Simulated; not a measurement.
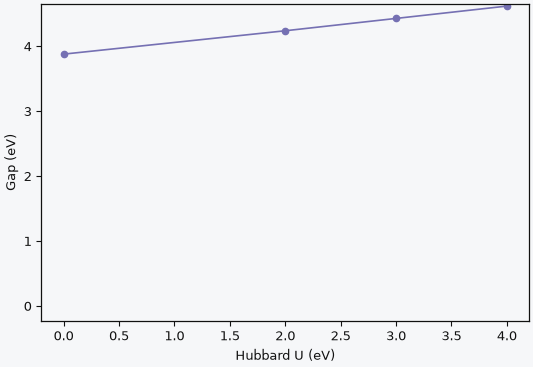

Band gap on the k mesh against U.

System: ZrO2, space group Pca2_1 (No. 29), 12 atoms in the cell; a = 5.26 Å, b = 5.07 Å, c = 5.08 Å, α = 90.00°, β = 90.00°, γ = 90.00°. A Hubbard U on Zr d is varied. Level of theory: PBE, built-in PAW, no spin polarisation, no spin-orbit coupling, 4×4×4 k mesh, 420 eV cutoff, Fermi-Dirac smearing of 0.05 eV.

> What does U do to the gap?

The gap goes from 3.88 eV at U = 0 eV to 4.62 eV at U = 4 eV. It grows by about 0.18 eV for each eV of U.

```
U (eV)  gap (eV)
     0      3.88
     2      4.24
     3      4.43
     4      4.62
```

The usual form of ZrO2 is monoclinic. LDA, GGA and most meta-GGA functionals understate gaps. The size of a U depends on the program's projectors, so values don't carry over to other programs.

Wall times with 12 atoms in the input: PBE single point, 5.5 s; PBE+U single point (3 runs), 7.4 to 9 s each. They ran on 4 threads of Arm Neoverse V1. This isn't a like-for-like benchmark. The hosts were shared, and the program was a development build.
